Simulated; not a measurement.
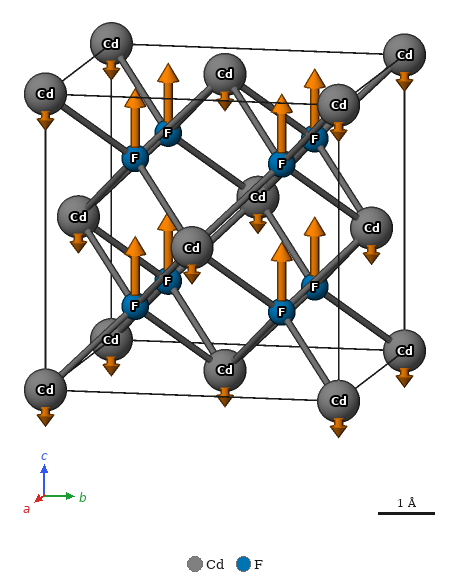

The lowest optical mode of solid CdF2 relaxed at −3 GPa, space group Fm-3m (No. 225), at the zone centre. The orange arrows give the relative displacements of the atoms. A ball-and-stick model of the conventional cell (4 times the calculation's cell), seen slightly off an axis. Lengths and directions refer to the drawn axes.

The calculation used DFT PBEsol, scalar-relativistic, plane waves, PAW. (plane-wave cutoff 420 eV; k-point mesh 8 × 8 × 8; occupations fixed; target pressure -3 GPa; no spin polarisation)

Frequencies are those without the non-analytic (LO–TO) term.

Question: Is the structure stable against all modes at this point?

Answer: Yes: this softest mode has a real frequency, and so have all others here. That speaks for this wave vector alone: the rest of the zone isn't judged here. This is the T₁u mode (triply degenerate; one member of the set is drawn) at 195 cm⁻¹, the lowest optical level, infrared-active by symmetry. The F sublattice moves against the Cd sublattice, along c; the kinetic energy is shared as F 75 %, Cd 25 %. Its infrared intensity is 15 (D/Å)²/amu for the set. The value is the transverse one; the longitudinal partner lies at 359 cm⁻¹.

Timing: the PBEsol phonon run behind this took 79 s of wall time on one thread of Arm Neoverse N1, with a peak memory of 0.6 GiB. The command was `dft run input.yaml --threads 1 --pin off --max-ram 1228MiB --backend cpu --events-out ev --progress --plain --runs-dir out`. The host was shared, so the time is rough. The program was a development build.
